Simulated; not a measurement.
Input

```
crystal:
  lattice:
    - [3.2229345674, 0.0, 0.0]
    - [-1.6114672837, 2.7911432101, 0.0]
    - [0.0, 0.0, 32.290533255]
  atoms:
    - { symbol: S, position: [0.3333333333, 0.6666666667, 0.4512023243] }
    - { symbol: W, position: [0.6666666667, 0.3333333333, 0.5000058761] }
    - { symbol: S, position: [0.3333333333, 0.6666666667, 0.5488105803] }
  periodic: [true, true, false]
basis:
  ecutwfc: 420
kpoints:
  mp_grid: { grid: [12, 12, 1] }
  band_path:
    path:
      - [0, 0, 0]
      - [0.5, 0, 0]
      - [0.3333333333333, 0.3333333333333, 0]
      - [0, 0, 0]
    npoints: 8
hamiltonian:
  xc: pbe
  dispersion: d3bj
scf:
  occupations: { method: gaussian, width: 0.02 }
output:
  forces: true
  stress: true
  eigenvalues: true
  write_density: true
  write_potential: true
  elf: true
  volumetric_format: npy
relax:
  adjacent_minimum: "off"
  f_tol: 0.01
  max_steps: 40
```

Run with:

```sh
dft run input.yaml --threads 1 --pin off --max-ram 2560MiB --backend cpu --events-out ev --progress --plain --runs-dir out
```

The fields are those of the relaxed geometry.

Changed on purpose from its base cell (biaxial strain +0.020, atoms relaxed).

Method: DFT PBE+D3(BJ), scalar-relativistic, plane waves, PAW.

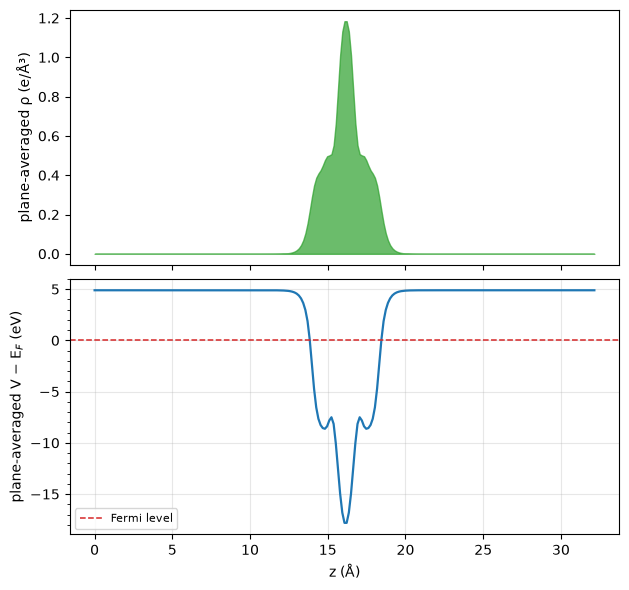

WS2 (slab). Plane average of the electrostatic potential energy of an electron and of the valence charge density (pseudo) across the slab.

Core electrons are frozen (PAW), and the valence fields are smoothed inside the atomic spheres.

Question: How far above the Fermi level of the calculation is the vacuum level?

Answer: 4.9 eV. The slab has a gap, so where the Fermi level lies in it, or at its edge, is a convention, and this isn't a work function in the metallic sense.

Question: What are the slab's thickness and the vacuum gap?

Answer: The outermost nuclei are 3.1 Å apart, in 3 atomic planes; the rest of the cell's height, 29.2 Å, is vacuum.

Cost: the PBE+D3(BJ) relaxation behind this (3 atoms in its input) took 39 s (wall time) on one thread of Arm Neoverse V2, with a peak memory of 0.46 GiB. The host was shared, and the program was a development build.
